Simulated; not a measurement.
GaN

Input

```
crystal:
  lattice:
    - [0.0, 2.2535006075, 2.2535006075]
    - [2.2535006075, 0.0, 2.2535006075]
    - [2.2535006075, 2.2535006075, 0.0]
  atoms:
    - { symbol: Ga, position: [0.0, 0.0, 0.0] }
    - { symbol: "N", position: [0.75, 0.75, 0.75] }
basis:
  ecutwfc: 500
kpoints:
  mp_grid: { grid: [10, 10, 10] }
hamiltonian:
  xc: r2scan
scf:
  occupations: { method: gaussian, width: 0.02 }
output:
  forces: true
  stress: true
  eigenvalues: true
  write_density: true
  write_potential: true
  elf: true
  volumetric_format: npy
relax:
  adjacent_minimum: "off"
  f_tol: 0.005
  max_steps: 80
  cell: { stress_tol: 0.05 }
```

Run with:

```sh
dft run input.yaml --threads 1 --pin off --max-ram 2560MiB --backend cpu --events-out ev --progress --plain --runs-dir out
```

Below, planes, directions and counts refer to the conventional cell (a = 4.50 Å, b = 4.50 Å, c = 4.50 Å, α = 90.00°, β = 90.00°, γ = 90.00°).

The fields are those of the relaxed geometry.

Space group F-43m; a cell that goes back to a database of computed crystals (as listed there, or changed since), not necessarily the ambient phase.

These are results of DFT r2SCAN, scalar-relativistic, plane waves, PAW, not measurements.

> What can the converged valence pseudo-density and electron localisation function tell about the bonding?

Ga–N (1.95 Å): ρ is about 0.75 e/Å³ halfway; the ELF peaks at about 0.85 in the valence shell of N, 0.7 Å from its nucleus, and is about 0.50 at the midpoint.

> Metal or insulator at this level of theory?

It is gapped, with a Kohn–Sham gap of 2.2 eV on the k-point mesh, an upper bound to the gap of this method.

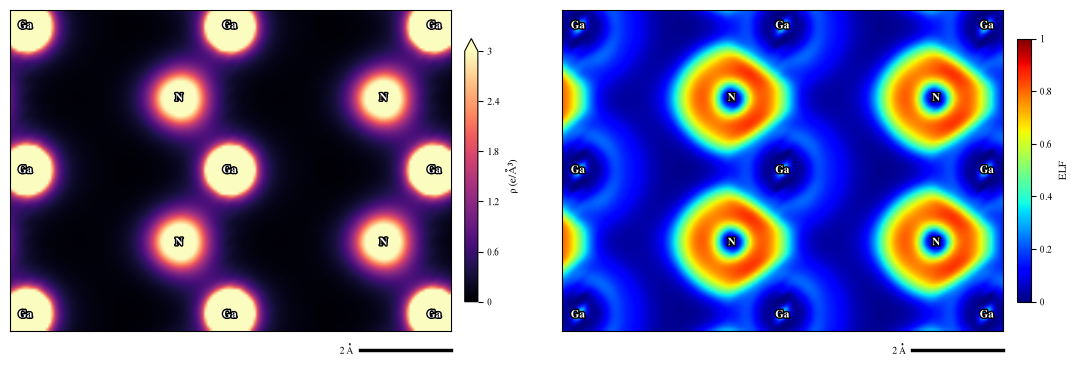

Computed valence pseudo-density and electron localisation function on the (110) plane of the conventional cell, in this order. 

Cost: a run of the r2SCAN cell relaxation behind this (2 atoms in its input) took 25 s (wall time) on one thread of Intel Xeon Platinum 8259CL (Skylake/Cascade Lake). The host was shared, and the program was a development build.
